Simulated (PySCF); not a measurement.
# I: a changed input and its effect

System: I (Fmmm, 1 atom in the cell).
Method of run A: Kohn-Sham DFT of a periodic cell in Gaussian orbitals, PBEsol, DZVP-MOLOPT-SR/GTH-PBE, no spin polarisation (PySCF 2.14.0).

The structure derives from a Materials Project entry. Its volume is 0.96 times that of the source entry. Text and figures count atoms from 1; the logs count them from 0 in places.

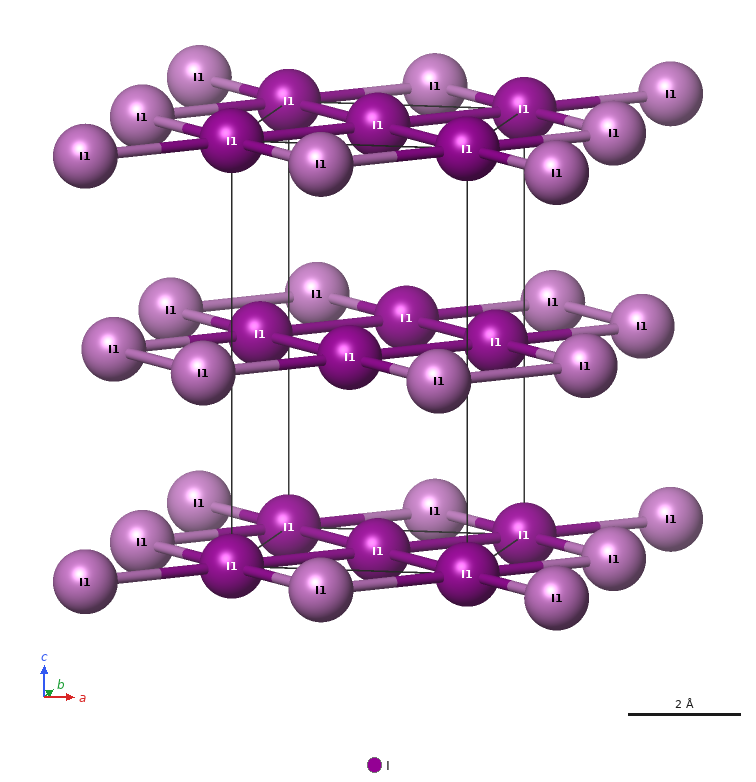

Figure 1. The input geometry (ball-and-stick view of the cell 4 times as large as that of the calculation, set on its symmetry axes, seen slightly off an axis; neighbours outside the cell are drawn fainter; atoms are numbered from 1 in the order of the input). Near neighbours in the crystal (not all of them lie inside the picture): I has 4 I at 3.18 Å.

## Input, run A
```python
import json
import numpy as np
from pyscf.pbc import gto, scf, dft, df

cell = gto.Cell()
cell.a = '''
  0.0000000000    2.3336289500    3.8569979773
  2.1626168959    0.0000000000    3.8569979773
  2.1626168959    2.3336289500    0.0000000000'''
cell.atom = '''
I    0.0000000000    0.0000000000    0.0000000000'''
cell.unit = 'A'
cell.basis = 'DZVP-MOLOPT-SR-GTH-q7'
cell.pseudo = 'GTH-PBE-q7'
cell.ke_cutoff = 50  # hartree
cell.exp_to_discard = 0.02
cell.precision = 1e-08
cell.space_group_symmetry = True
cell.symmorphic = False
cell.max_memory = 2940  # MB
cell.verbose = 4
cell.build()

res = {}
kpts = cell.make_kpts([10, 10, 10], space_group_symmetry=True, time_reversal_symmetry=True)
cell.space_group_symmetry = False  # the mesh holds the operations; no search on the supercells of the integral code
mf = dft.KRKS(cell, kpts, xc='pbesol')
mf = mf.multigrid_numint()
mf = mf.smearing(sigma=0.00183747, method='fermi')  # hartree
mf.conv_tol = 1e-07
mf.max_cycle = 60

mf.kernel()
res.update(converged=bool(mf.converged), e_tot=mf.e_tot, nelec=cell.nelectron, nao=cell.nao, mesh=list(map(int, cell.mesh)), a=cell.lattice_vectors().tolist(), coords=cell.atom_coords().tolist(),
           mo_energy=[np.real(x).tolist() for x in mf.mo_energy], mo_occ=[np.real(x).tolist() for x in mf.mo_occ])
res.update(e_free=mf.e_free, e_zero=mf.e_zero)
res.update(kpts=kpts.kpts_scaled_ibz.tolist(), weights=kpts.weights_ibz.tolist())
res['parts'] = {k: float(np.real(v)) for k, v in mf.scf_summary.items() if np.isscalar(v)}
json.dump(res, open('results.json', 'w'))
if not mf.converged:
    raise SystemExit('SCF not converged')

print('levels (eV)')
for i, kp in enumerate(res['kpts'][:40]):
    print('k %7.4f %7.4f %7.4f  ' % tuple(kp), ' '.join('%.3f' % (x * 27.211386) for x in res['mo_energy'][i][:9]))

mf = mf.to_khf()  # unfold to the whole mesh
kpts = mf.kpts
# Mulliken populations
dm, s = np.asarray(mf.make_rdm1()), np.asarray(mf.get_ovlp())
sites = cell.aoslice_by_atom()[:, 2:]
tot = np.einsum('kij,kji->i', dm, s).real / len(kpts)
res['mulliken'] = [cell.atom_charge(i) - tot[a0:a1].sum() for i, (a0, a1) in enumerate(sites)]
print('Mulliken charges', np.round(res['mulliken'], 5))
res['done'] = True
json.dump(res, open('results.json', 'w'))
```

Launched with:
```bash
OMP_NUM_THREADS=2 python -u run.py > log
```

Hardware: 2 threads of Intel Xeon @ 2.50GHz (Skylake/Cascade Lake), 189 GiB of memory available, shared host.

## Output, shortened to warnings, some set-up lines, iterations and results (run A)
```
k-points in IBZ                         weights
[...]
cycle= 1 E= -11.4335103048506  delta_E= 0.0297  |g|= 0.443  |ddm|= 20.6
cycle= 2 E= -11.4348401648293  delta_E= -0.00133  |g|= 0.133  |ddm|= 3.12
cycle= 3 E= -11.4349976645172  delta_E= -0.000157  |g|= 0.00458  |ddm|= 0.832
cycle= 4 E= -11.4349975901643  delta_E= 7.44e-08  |g|= 6.05e-05  |ddm|= 0.0297
    sigma = 0.00183747  Optimized mu = 0.163985688853  entropy = 0.102097607029
nelec by numeric integration = 7.000000000000008
    Total E(T) = -11.4349976113333  Free energy = -11.4351852126233  E0 = -11.4350914119783
Extra cycle  E= -11.4349976113333  delta_E= -2.12e-08  |g|= 1.43e-05  |ddm|= 0.0017
converged SCF energy = -11.4349976113333
levels (eV)
k  0.0000  0.0000  0.0000   -9.625 2.531 5.333 5.617 12.237 12.523 19.129 19.718 23.723
k -0.0000  0.5000  0.5000   -6.489 0.084 0.434 3.775 9.231 11.894 16.099 19.862 20.471
k  0.0000  0.6000  0.6000   -6.886 0.394 0.632 3.714 10.392 12.385 15.573 17.828 21.858
k -0.0000  0.7000  0.7000   -7.800 1.308 1.369 3.477 12.414 13.852 15.645 16.491 21.371
k -0.0000  0.8000  0.8000   -8.747 2.692 2.766 3.069 12.029 16.151 16.607 17.420 17.425
k -0.0000  0.9000  0.9000   -9.407 2.685 4.343 4.541 11.557 13.951 15.397 18.034 18.592
k  0.5000 -0.0000  0.5000   -6.534 -0.262 0.768 4.101 9.343 12.862 15.310 19.517 20.629
k  0.5000  0.5000 -0.0000   -9.343 0.138 5.082 5.389 11.840 14.629 15.649 21.212 21.480
k  0.5000  0.5000  0.5000   -7.999 -1.160 2.733 6.329 11.227 14.643 16.887 17.928 21.119
k  0.5000  0.6000  0.1000   -9.126 0.401 4.118 4.261 13.603 14.308 14.987 20.674 21.541
k  0.5000  0.7000  0.2000   -8.506 1.164 2.445 2.532 13.711 15.627 16.915 18.836 19.145
k  0.5000  0.8000  0.3000   -7.644 0.969 1.347 2.313 12.643 13.615 16.984 19.011 19.552
k  0.5000  0.8000  0.8000   -8.271 1.108 2.402 3.396 12.506 14.258 16.360 17.820 18.958
k  0.5000  0.9000  0.4000   -6.857 0.049 0.827 3.526 10.583 12.360 15.738 19.438 20.469
k  0.5000  0.9000  0.9000   -8.111 -0.531 2.602 5.415 11.555 15.298 15.519 17.471 19.927
k  0.6000 -0.0000  0.6000   -6.988 0.270 1.032 3.957 10.144 13.276 15.435 16.881 22.133
k  0.6000  0.1000  0.5000   -6.530 -0.231 0.733 4.057 9.317 13.039 14.703 19.473 21.603
k  0.6000  0.1000  0.6000   -6.728 -0.143 0.934 3.912 9.858 12.739 15.327 18.539 21.420
k  0.6000  0.2000  0.6000   -6.860 0.079 0.799 3.565 10.591 12.610 15.121 19.479 21.354
k  0.6000  0.3000  0.3000   -7.806 1.469 1.590 2.626 12.445 12.926 15.884 18.896 20.851
k  0.6000  0.4000  0.4000   -7.798 -0.216 2.666 3.647 11.892 13.410 16.961 17.724 19.681
k  0.6000  0.5000  0.1000   -9.148 0.367 4.216 4.536 13.377 14.195 15.119 20.124 20.563
k  0.6000  0.5000  0.5000   -7.894 -1.053 2.795 5.424 11.152 15.161 15.703 18.104 19.952
k  0.6000  0.6000 -0.0000   -9.373 0.310 5.105 5.410 11.877 14.091 16.035 20.790 21.004
k  0.6000  0.6000  0.1000   -9.248 0.304 4.182 5.338 12.538 14.281 15.312 20.829 21.226
k  0.6000  0.6000  0.2000   -8.943 0.623 2.289 5.546 13.101 14.348 15.905 20.387 21.018
[...]
```

The input of run B differs as follows (lines with − go, lines with + come):
```diff
-  0.0000000000    2.3336289500    3.8569979773
-  2.1626168959    0.0000000000    3.8569979773
-  2.1626168959    2.3336289500    0.0000000000'''
+  0.0000000000    2.3173093325    3.8300250810
+  2.1474932061    0.0000000000    3.8300250810
+  2.1474932061    2.3173093325    0.0000000000'''
```

Predict how the results change.

With the same functional and potentials, run B lies 7.0 meV per atom higher. The volume per atom goes from 38.93 to 38.12 Å³. The number of SCF iterations is the same.

## Output, shortened to warnings, some set-up lines, iterations and results (run B)
```
k-points in IBZ                         weights
[...]
cycle= 1 E= -11.4332877029  delta_E= 0.035  |g|= 0.441  |ddm|= 20.9
cycle= 2 E= -11.4345938726615  delta_E= -0.00131  |g|= 0.131  |ddm|= 3.11
cycle= 3 E= -11.4347454522794  delta_E= -0.000152  |g|= 0.00448  |ddm|= 0.822
cycle= 4 E= -11.4347454218132  delta_E= 3.05e-08  |g|= 5.11e-05  |ddm|= 0.0278
    sigma = 0.00183747  Optimized mu = 0.173970323829  entropy = 0.098607760627
nelec by numeric integration = 7.00000000000001
    Total E(T) = -11.4347454353195  Free energy = -11.4349266241215  E0 = -11.4348360297205
Extra cycle  E= -11.4347454353195  delta_E= -1.35e-08  |g|= 9.71e-06  |ddm|= 0.00115
converged SCF energy = -11.4347454353195
levels (eV)
k  0.0000  0.0000  0.0000   -9.503 2.738 5.641 5.934 12.452 12.670 19.418 20.021 24.170
k -0.0000  0.5000  0.5000   -6.220 0.237 0.591 4.016 9.331 12.024 16.346 20.121 20.796
k -0.0000  0.6000  0.6000   -6.643 0.553 0.802 3.955 10.531 12.521 15.777 18.046 22.187
k -0.0000  0.7000  0.7000   -7.606 1.487 1.571 3.714 12.620 14.008 15.837 16.694 21.858
k -0.0000  0.8000  0.8000   -8.593 2.933 2.982 3.294 12.193 16.352 16.830 17.804 17.812
k -0.0000  0.9000  0.9000   -9.278 2.896 4.625 4.811 11.655 14.234 15.725 18.292 18.858
k  0.5000  0.0000  0.5000   -6.269 -0.123 0.939 4.358 9.446 13.012 15.539 19.807 20.947
k  0.5000  0.5000 -0.0000   -9.205 0.253 5.377 5.693 12.043 14.867 16.058 21.586 21.859
k  0.5000  0.5000  0.5000   -7.804 -1.052 2.939 6.676 11.337 14.907 17.233 18.214 21.463
k  0.5000  0.6000  0.1000   -8.980 0.523 4.383 4.515 13.880 14.604 15.364 21.027 21.921
k  0.5000  0.7000  0.2000   -8.336 1.306 2.646 2.754 14.034 15.995 17.304 19.137 19.464
k  0.5000  0.8000  0.3000   -7.437 1.135 1.535 2.490 12.904 13.866 17.242 19.331 19.972
k  0.5000  0.8000  0.8000   -8.096 1.290 2.591 3.647 12.727 14.488 16.609 18.161 19.267
k  0.5000  0.9000  0.4000   -6.610 0.194 0.999 3.752 10.729 12.548 15.974 19.738 20.815
k  0.5000  0.9000  0.9000   -7.925 -0.400 2.801 5.730 11.690 15.571 15.830 17.742 20.254
k  0.6000  0.0000  0.6000   -6.753 0.439 1.209 4.210 10.265 13.432 15.655 17.081 22.579
k  0.6000  0.1000  0.5000   -6.264 -0.092 0.903 4.311 9.424 13.194 14.913 19.761 21.956
k  0.6000  0.1000  0.6000   -6.475 0.001 1.110 4.159 9.977 12.896 15.552 18.790 21.804
k  0.6000  0.2000  0.6000   -6.613 0.226 0.969 3.794 10.740 12.794 15.337 19.780 21.737
k  0.6000  0.3000  0.3000   -7.610 1.675 1.775 2.822 12.670 13.122 16.104 19.198 21.297
k  0.6000  0.4000  0.4000   -7.599 -0.076 2.863 3.909 12.062 13.620 17.241 18.071 20.015
k  0.6000  0.5000  0.1000   -9.003 0.488 4.474 4.816 13.632 14.485 15.504 20.466 20.916
k  0.6000  0.5000  0.5000   -7.694 -0.942 3.002 5.739 11.264 15.447 16.000 18.417 20.256
k  0.6000  0.6000 -0.0000   -9.236 0.431 5.401 5.715 12.081 14.358 16.398 21.145 21.361
k  0.6000  0.6000  0.1000   -9.107 0.424 4.443 5.640 12.758 14.559 15.693 21.179 21.596
k  0.6000  0.6000  0.2000   -8.790 0.751 2.495 5.857 13.328 14.693 16.261 20.742 21.397
[...]
```

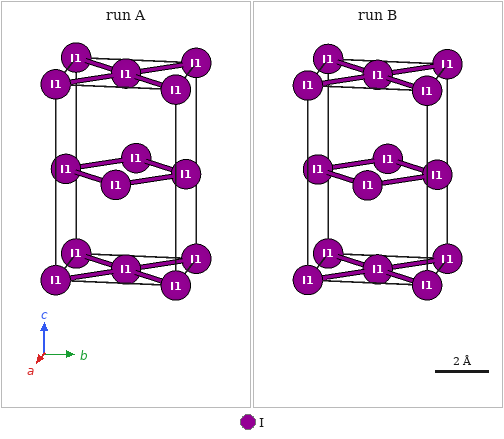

Figure 2. The two input geometries at one scale (ball-and-stick view of the cell 4 times as large as that of the calculation, set on its symmetry axes, seen slightly off an axis). No atom moves by more than 0.005 Å relative to the cell. The volume changes by −2.1 %, with a 4.325 → 4.295 Å (−0.7 %), b 4.667 → 4.635 Å (−0.7 %), c 7.714 → 7.660 Å (−0.7 %). Among the contacts that change: I1–I1 3.182 → 3.159 Å.

## The two runs side by side

| quantity | run A | run B |
| --- | --- | --- |
| outcome | converged | converged |
| free energy per atom (eV) | −311.1672 | −311.1602 |
| energy per atom, smearing taken to zero (eV) | −311.1647 | −311.1577 |
| gap on the mesh (eV) | 0.00 | 0.00 |
| volume per atom (Å³) | 38.93 | 38.12 |
| SCF iterations | 4 | 4 |
| irreducible k-points | 171 | 171 |
| basis functions | 13 | 13 |
| wall time (shared host) | 2.5 min | 2.6 min |

For both runs: The cell holds an odd number of electrons but the run has no spin polarisation, so it comes out as a metal.
